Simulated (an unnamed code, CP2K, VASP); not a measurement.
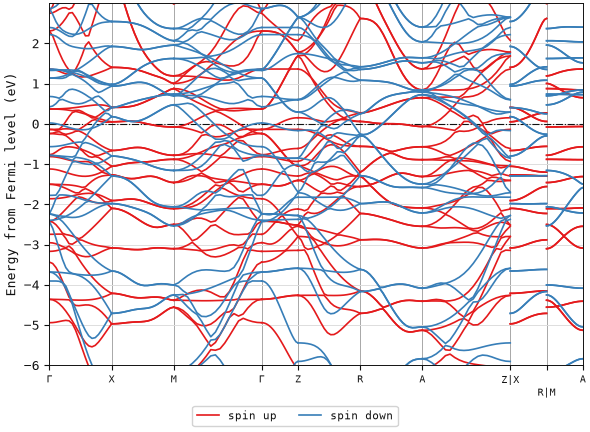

Band structure. Energies are counted from the Fermi level.

**Which of these calculations gave it?**
A. CSO, space group R3m, 3 atoms in the primitive cell (a = 6.588 Å, c = 6.071 Å (hexagonal axes)); TB-mBJ
B. rocksalt LaSb, space group Fm-3m, 2 atoms in the primitive cell (cubic a = 6.490 Å); PBEsol+U
C. NbP, space group I4_1md (No. 109), 4 atoms in the primitive cell (a = 3.350 Å, c = 11.480 Å (tetragonal axes)); PBEsol
D. MnCrAs, space group P4/nmm (No. 129), 6 atoms in the cell (a = 3.578 Å, c = 6.126 Å (tetragonal axes)); PBE

D. A metal: bands cross the Fermi level along this path. At A the nearest levels lie 0.07 eV below and 0.65 eV above the Fermi level. A primitive tetragonal lattice: the path Γ–X–M–Γ–Z–R–A–Z|X–R|M–A runs through the special points of its Brillouin zone.

Level of theory: PBE, VASP PAW PBE potentials, release 64 (As, Mn_pv, Cr_pv), collinear spin, ferromagnetic start, no spin-orbit coupling, 8×8×5 k mesh, 520 eV cutoff, Fermi-Dirac smearing of 0.05 eV; code VASP.

Spin-orbit coupling is left out, which matters for As. The magnetic state is the one that this start led to; another may lie lower. The cell comes from a database of computed structures, and whether it is the stable form of this composition wasn't checked. Bands are joined in order of energy, so crossings between the computed points show as kinks or gaps.

Timing: PBEsol band structure in the unnamed code (4 atoms), 45 s on 2 threads. Time covers all that its run computed. The hosts were shared, so the times are rough. One program was a development build of the unnamed code.
